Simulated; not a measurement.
The structure in question:

```xyz
18
Lattice="6.8725 0.0000 0.0000 0.0000 6.8725 0.0000 0.0000 0.0000 4.2750" Properties=species:S:1:pos:R:3 pbc="T T T"
Ta    4.1608    1.4925    2.1375
Ta    1.9437    0.7245    0.0000
Ta    4.9288    6.1480    0.0000
Ta    2.7118    5.3800    2.1375
N     3.4363    3.4363    2.1375
N     2.1239    0.6291    2.1375
N     2.8072    5.5602    0.0000
N     4.0653    1.3124    0.0000
N     4.7487    6.2435    2.1375
Ta    0.7245    4.9288    0.0000
Ta    5.3800    4.1608    2.1375
Ta    1.4925    2.7118    2.1375
Ta    6.1480    1.9437    0.0000
N     0.0000    0.0000    0.0000
N     5.5602    4.0653    0.0000
N     6.2435    2.1239    2.1375
N     0.6291    4.7487    2.1375
N     1.3124    2.8072    0.0000
```

> Characterise the structure given above.

Formula: Ta$_{4}$N$_{5}$. It is body-centred tetragonal, space group I4/m (No. 87). In the cell are 8 Ta, 10 N, which makes 2 formula units. By contacts within bonding range, the coordination numbers are Ta 10 and N 4 to 5 (mean 4.8). Some metal-metal contacts may not be counted.

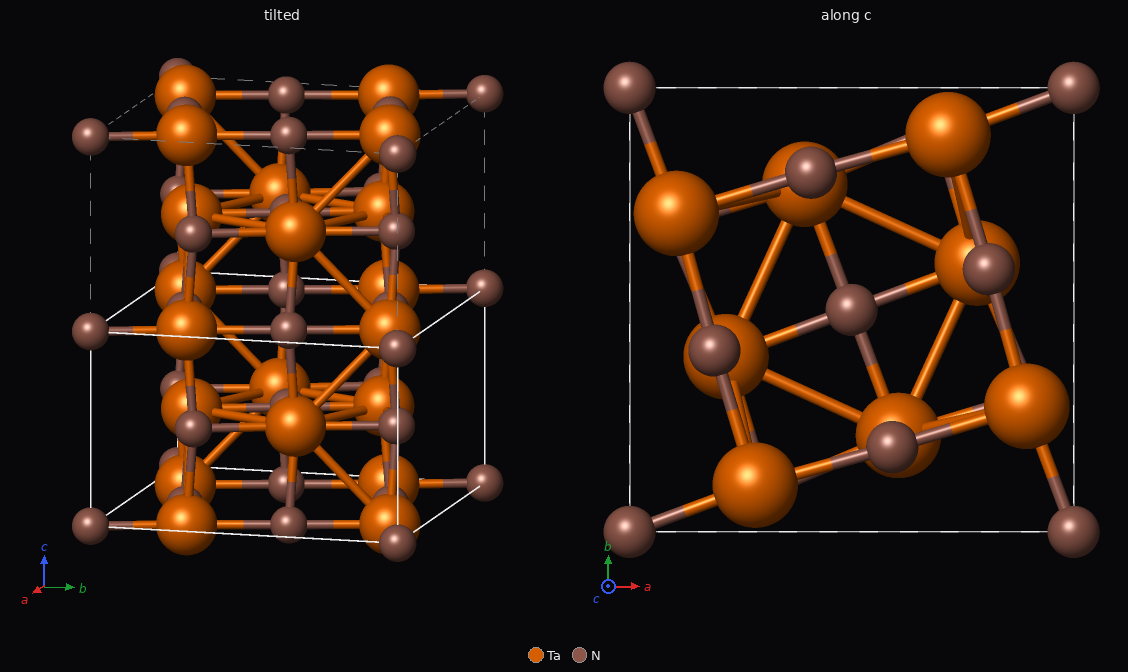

Crystal structure, ball-and-stick style, seen slightly off an axis and along the c axis. The structure is repeated 1×1×2 times; solid lines mark one conventional unit cell.

The initial geometry was a structure listed in the Materials Project. Earlier steps of the study may have refined or changed the cell and positions. It went into a calculation with the program.

Time and hardware: a run of the r2SCAN single point behind this (9 atoms in its input) took 26 s of wall time on 2 threads of Intel Xeon at 2.5 GHz (Skylake/Cascade Lake), with a peak memory of 0.76 GiB. Launch command: `dft run input.yaml --threads 2 --pin off --max-ram 5120MiB --backend cpu --events-out ev --progress --plain --runs-dir out`. The host was shared with other jobs. The program was a development build.
